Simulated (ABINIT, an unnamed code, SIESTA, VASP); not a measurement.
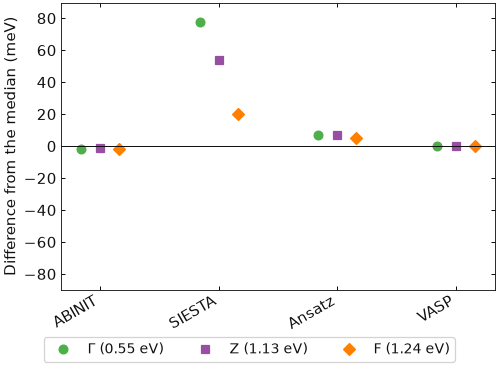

Lowest conduction level at each named k point, counted from the valence-band top at Γ, for InGaP$_{2}$, space group R3m, 4 atoms in the primitive cell; a = 4.055 Å, c = 19.903 Å (hexagonal axes). Four programs ran PBE (no spin polarisation, no spin-orbit coupling) on the same cell and 8×8×8 k mesh. The plot shows each result less the median of the plane-wave runs, which the legend gives. In reduced coordinates of the cell that was run, Z is (0.5, 0.5, 0.5) and F is (0.5, 0.5, 0).

How well do the programs agree?

The plane-wave programs (unnamed code, ABINIT and VASP) agree within 9 meV at these points. SIESTA departs by up to +78 meV (at Γ).

| program | kind | valence electrons | Γ (eV) | Z (eV) | F (eV) |
| --- | --- | --- | --- | --- | --- |
| ABINIT | plane waves | 36 | 0.544 | 1.131 | 1.241 |
| SIESTA | local basis | 36 | 0.624 | 1.186 | 1.263 |
| unnamed code | plane waves | 36 | 0.553 | 1.139 | 1.248 |
| VASP | plane waves | 36 | 0.546 | 1.132 | 1.243 |

Settings. JTH PAW PBE v2.0, 599 eV cutoff, Fermi-Dirac smearing of 0.05 eV (ABINIT 10.8.3 (patched build)). PseudoDojo 0.4 standard (PBE files), Fermi-Dirac smearing of 0.05 eV (SIESTA 5.4.2). Unnamed-code PAW, 420 eV cutoff, Fermi-Dirac smearing of 0.05 eV (unnamed code). VASP PAW PBE potentials, release 64 (In_d, Ga_d, P), 520 eV cutoff, Fermi-Dirac smearing of 0.05 eV (VASP).

Spin-orbit coupling is left out, which matters for In. LDA, GGA and most meta-GGA functionals understate gaps. The cell comes from a database of computed structures, and whether it is the stable form of this composition wasn't checked. SIESTA: the basis of atomic orbitals isn't converged, which shifts gaps and empty levels.

How long it took:

|  | unnamed code | ABINIT | VASP | SIESTA |
| --- | --- | --- | --- | --- |
| wall time | 6.4 s | – | – | – |
| run on | 2 threads | 1 thread | 1 core | 1 thread |
| processor | Intel Xeon at 2.7 GHz | Arm Neoverse V2 | AMD EPYC 9R45 (Zen 5) | Arm Neoverse V1 |
| launch command | `dft run input.yaml --threads 2 --pin off --max-ram 5120MiB --backend cpu --events-out ev --progress --plain --runs-dir out` | `abinit run.abi > log 2>&1` | `mpirun -np 1 vasp_std > vasp.out` | `siesta InGaP2.fdf > InGaP2.out 2>&1` |

Each time is that of a single run on a shared host, so it is rough. A run may also have computed things that aren't shown. The unnamed code was a development build.
